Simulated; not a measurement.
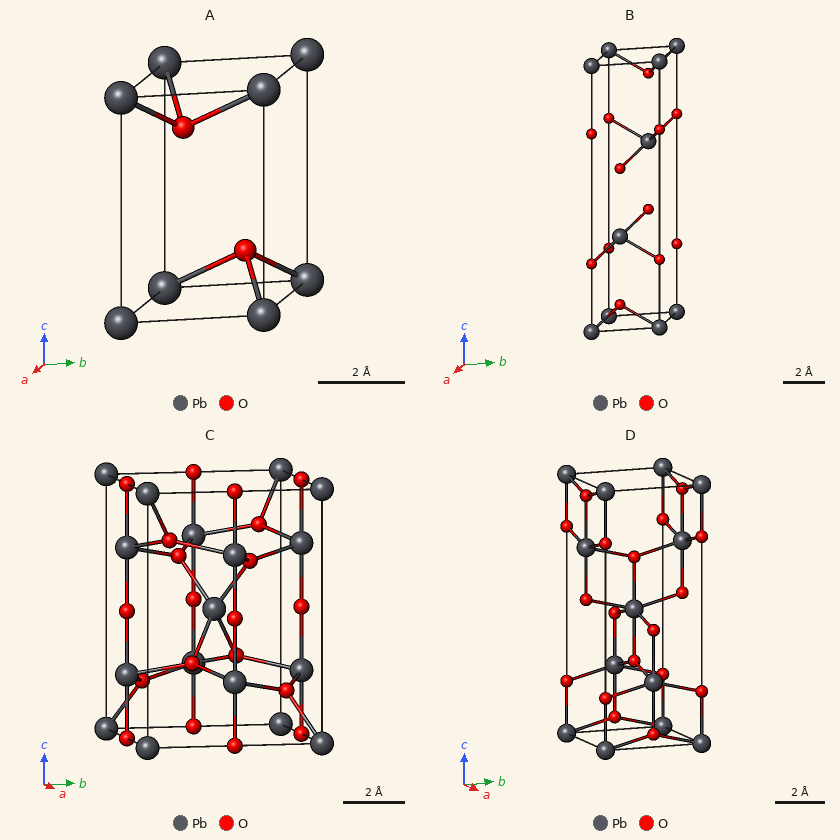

Four structures of PbO2, each relaxed to rest (conventional cells in solid outline, small ones repeated, each panel with its own scale). Method: DFT PBE, scalar-relativistic, plane waves, PAW, without spin polarisation.

Question: What are the structures shown?

Answer: A: cadmium iodide (CdI₂, 1T) type, P-3m1; B: 9 atoms a cell on a rhombohedral (trigonal R) lattice, R-3m; C: 18 atoms a cell on a body-centred tetragonal lattice, I-42m; D: anatase, I4_1/amd.

Question: Rank them by energy, lowest first.

Answer: D, then B (+35 meV/atom), A (+47 meV/atom) and C (+212 meV/atom), energies at zero smearing.

Question: Collect the results in a table.

Answer:
| panel | structure | E − E(lowest) (meV/atom) | volume (Å³/atom) | gap (eV) |
| --- | --- | --- | --- | --- |
| D | I4_1/amd | 0 | 16.8 | metal |
| B | R-3m | 35 | 15.2 | 0.13 |
| A | P-3m1 | 47 | 18.3 | 0.93 |
| C | I-42m | 212 | 16.4 | metal |

Some of these may be structure types tried for this composition rather than known phases, and the most stable form need not be among them. Gaps are taken on the k-mesh, the band path or extra points of each run.

Wall time of the runs: PBE cell relaxation (2 runs, 3 to 6 atoms), 19 to 28 s each; PBE single point (9 atoms), 5.2 min; PBE elastic-constant run (3 atoms), 5.3 min. They ran on one thread of various AMD EPYC, Arm Neoverse and Intel Xeon processors. The times give a sense of scale, and aren't a controlled comparison. The hosts were shared, and the program was a development build.
